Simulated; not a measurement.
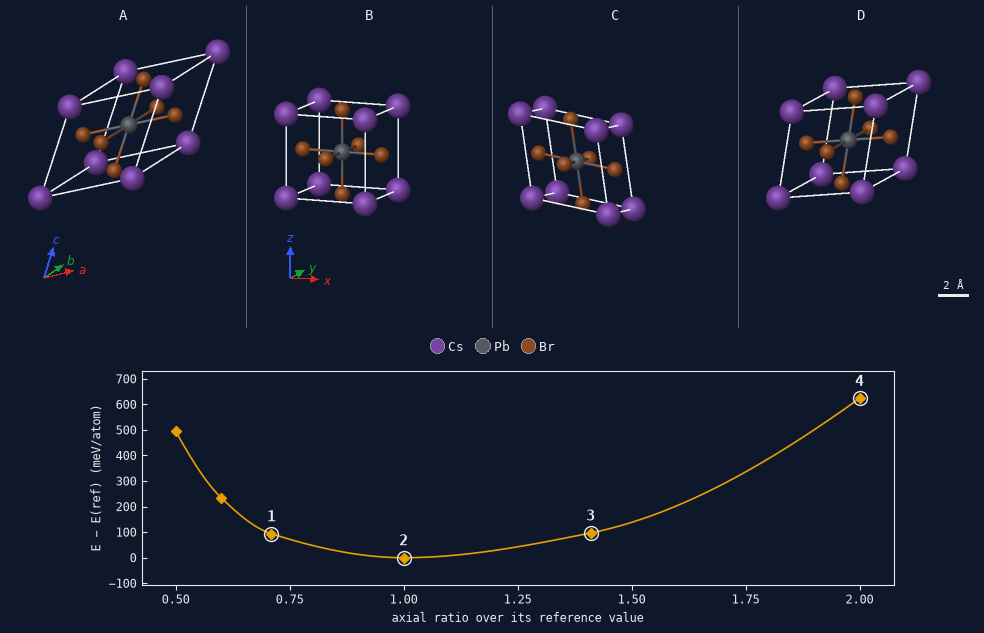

Energy scan for a crystal of CsPbBr3 (Pm-3m), in which the ratio of the cell's length along [111] to its lengths across, counted as 1 for the reference, is changed at fixed volume (a trigonal path), with the atoms kept at their fractional coordinates. x, y and z are the Cartesian axes of the input. The frames are shuffled; the numbered points of the plot belong to them. A ball-and-stick model of the cell of the calculation, seen slightly off an axis.

These are results of DFT PBEsol, scalar-relativistic, plane waves, PAW, not measurements. (plane-wave cutoff 420 eV; k-point mesh 6 × 6 × 6; occupations gaussian; smearing width 0.05 eV; no spin polarisation). Energies (free energies at the smearing named) are counted from the cell as listed in its source, which wasn't relaxed.

**Which frame belongs to which numbered point?**

Point 1 is frame C (the relative ratio 0.71, 94 meV/atom); 2 is frame B (the relative ratio 1.00, 0 meV/atom); 3 is frame D (the relative ratio 1.41, 97 meV/atom); 4 is frame A (the relative ratio 2.00, 624 meV/atom). The lowest computed point lies at the relative ratio 1.00 (0 meV/atom). At the ends of the scan the energy is 495 meV/atom (0.50) and 624 meV/atom (2.00). The distortion takes the space group from Pm-3m to R-3m. At the relative ratio 2.00 the cell of the drawing goes a 5.870 → 6.589 Å, b 5.870 → 6.589 Å, c 5.870 → 6.589 Å, α 90.0° → 60.0°, β 90.0° → 60.0°, γ 90.0° → 60.0°.

Timing: 6 of the runs behind this (PBEsol single point; inputs of 5 atoms) needed 4.7 to 7.4 s of wall time each (median 6 s), on one thread of Intel Xeon 6975P-C (Granite Rapids). Launch command: `dft run input.yaml --threads 1 --pin off --max-ram 2560MiB --backend cpu --events-out ev --progress --plain --runs-dir out`. The hosts were shared with other jobs. The program was a development build.
